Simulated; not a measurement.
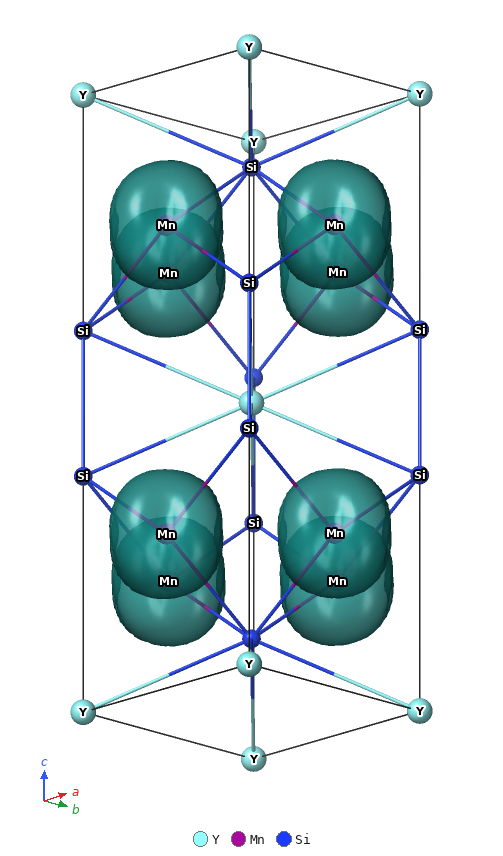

*YMn2Si2. Isosurface of the spin density (up minus down) at +0.08 e/Å³ (teal), seen at an oblique angle. Sticks mark near contacts.*

Space group I4/mmm; the program warned that this state isn't the lowest known; spin-polarised.

Computed with an electronic-structure code, DFT r2SCAN, scalar-relativistic, plane waves, PAW.

Core electrons are frozen (PAW), and the valence fields are smoothed inside the atomic spheres.

Describe the spin distribution.

Answer. The spin density sits on Mn: +2.4 μB (×4) in one cell of 10 atoms, with smaller moments on other sites: Y (up to −0.09 μB) and Si (up to −0.10 μB): parallel moments (a ferromagnetic arrangement) in this solution. The cell of the calculation (5 atoms) carries 4.5 μB of net spin moment.

Run time: the run behind this (5 atoms in its input, 3 SCF iterations) needed 6.7 min of wall time on one thread of virtual AMD Turin (Zen 5), with a peak memory of 2.4 GiB. The host was shared, and the program was a development build.
